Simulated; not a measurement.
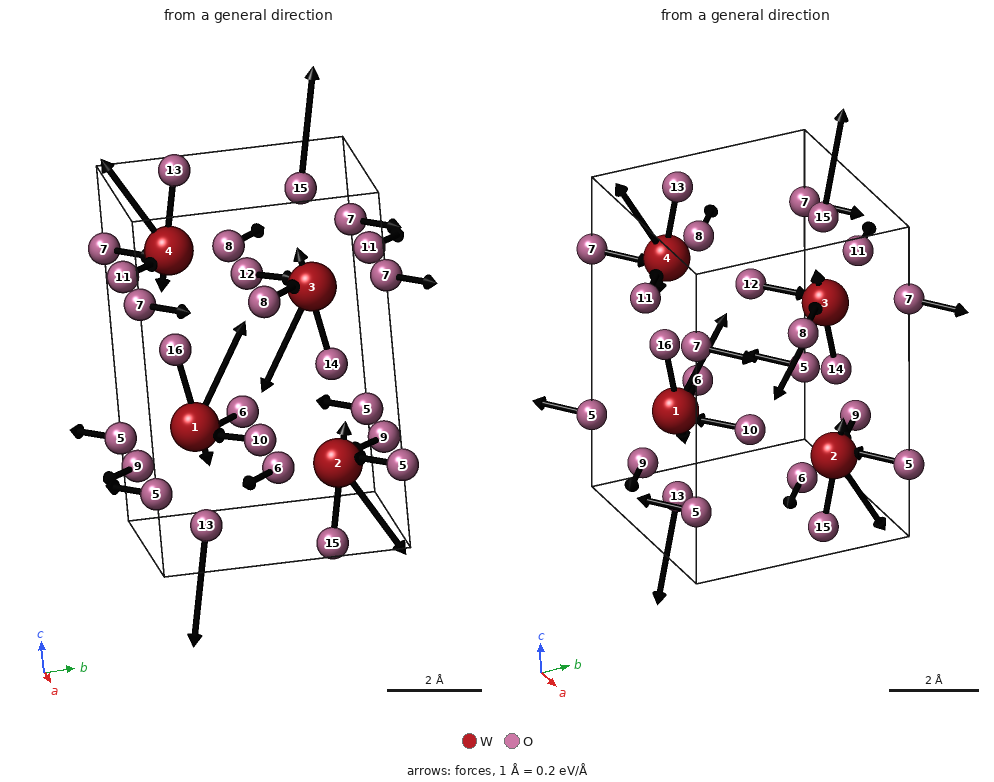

Drawn in the spheres-only manner and seen from two general directions. The frame is the simulation cell; atoms at its boundary are shown with their periodic copies. The arrows are the computed forces on the atoms.

System: WO3. Method: DFT r2SCAN, scalar-relativistic, plane waves, PAW; a 500 eV plane-wave basis, a 6×6×4 k-point grid, Gaussian smearing of 0.02 eV, no spin polarisation.

> Are the atoms in equilibrium?

No. The atoms still feel forces of up to about 0.48 eV/Å, far above a usual threshold of 0.01 to 0.03 eV/Å.

Origin of the cell: a structure as deposited in the Crystallography Open Database. Earlier steps of the study may have refined or changed the cell and positions. The program was used for an electronic-structure calculation on it.

The r2SCAN single point behind this (16 atoms in its input) took 66 s on 4 threads of Intel Xeon 6975P-C (Granite Rapids), with a peak memory of 3 GiB. The host was shared, so the time is rough. The program was a development build.
